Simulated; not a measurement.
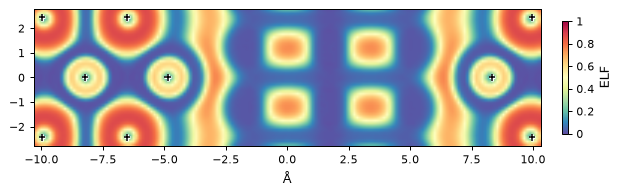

The electron localisation function on a plane through atoms (crosses mark nuclei in the plane).

All numbers below come from Kohn-Sham DFT of a periodic cell, PBE, built-in PAW.

Candidates:
A. AgCl, a = 3.36 Å, b = 3.36 Å, c = 3.36 Å, α = 90.00°, β = 90.00°, γ = 90.00°. Space group Pm-3m; a cell that goes back to a database of computed crystals (as listed there, or changed since), not necessarily the ambient phase; computed pressure about 3 GPa in this cell.
B. Cu, a = 2.40 Å, b = 7.85 Å, c = 2.44 Å, α = 90.00°, β = 90.00°, γ = 90.00°. Space group Cmcm; a cell that goes back to a database of computed crystals (as listed there, or changed since), not necessarily the ambient phase; computed pressure about 14 GPa in this cell.
C. Na₃Cl₂, a = 3.45 Å, b = 19.93 Å, c = 3.46 Å, α = 90.00°, β = 90.00°, γ = 90.00°. Space group Cmmm; a cell that goes back to a database of computed crystals (as listed there, or changed since), not necessarily the ambient phase.

### Which candidate gave the map?

Candidate C: Na₃Cl₂ on the (101) plane of the conventional cell, which holds Cl and Na. Na–Cl (2.94 Å): the ELF peaks at about 0.85 in the valence shell of Cl, 0.8 Å from its nucleus, and is about 0.35 at the midpoint. Na–Cl (2.99 Å): the ELF peaks at about 0.85 in the valence shell of Cl, 0.8 Å from its nucleus, and is about 0.35 at the midpoint.

Time and hardware: 3 timed runs behind this (PBE single point; inputs of 2 to 5 atoms) took 1.1 to 12 s of wall time each, on 2 threads of Arm Neoverse V1. Launch command: `dft run input.yaml --threads 2 --pin off --max-ram 5120MiB --backend cpu --events-out ev --progress --plain --runs-dir out`. The hosts were shared, and the program was a development build.
